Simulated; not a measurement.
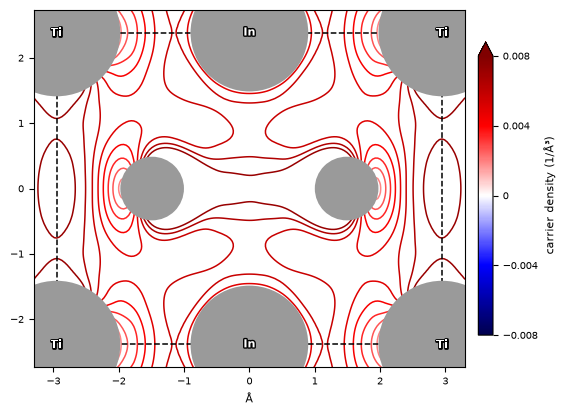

*Ti3In. Where the hole sits when 0.1 electron is taken from the 8-atom cell of the calculation (uniform compensating background, atoms fixed); the change of density for each carrier, counted positive where the carrier is: a map on the (100) plane of the conventional cell, with grey discs over the atomic cores. Cores are masked to 1.0 Å (Ti) and 0.9 Å (In).*

Space group P6_3/mmc. The cell comes from a database of computed structures, not from a measurement.

All numbers below come from DFT PBE, scalar-relativistic, plane waves, PAW.

Core electrons are frozen (PAW), so the fields are smoothed inside the atomic spheres.

Describe the change of density.

Summed over atomic cells sized by the Bader volumes, the hole divides as Ti about 70 % and In about 30 %; these cells fill 65 % (Ti) and 35 % (In) of the volume, so no element is strongly preferred. Over the whole cell, outside the cores, it is densest at the edge of the masked core of Ti. The counter-flow of charge adds up to under 0.1 e for each carrier. These are shares of the net change, screening included; the states that take the carrier can be more concentrated.

Timing: of two timed runs behind this (inputs of 8 atoms), the shorter took 74 s of wall time and the longer 81 s, on 2 threads of Arm Neoverse N1. Launch command: `dft run input.yaml --threads 2 --pin off --max-ram 4096MiB --backend cpu --events-out ev --progress --plain --runs-dir out`. The hosts were shared with other jobs. The program was a development build.
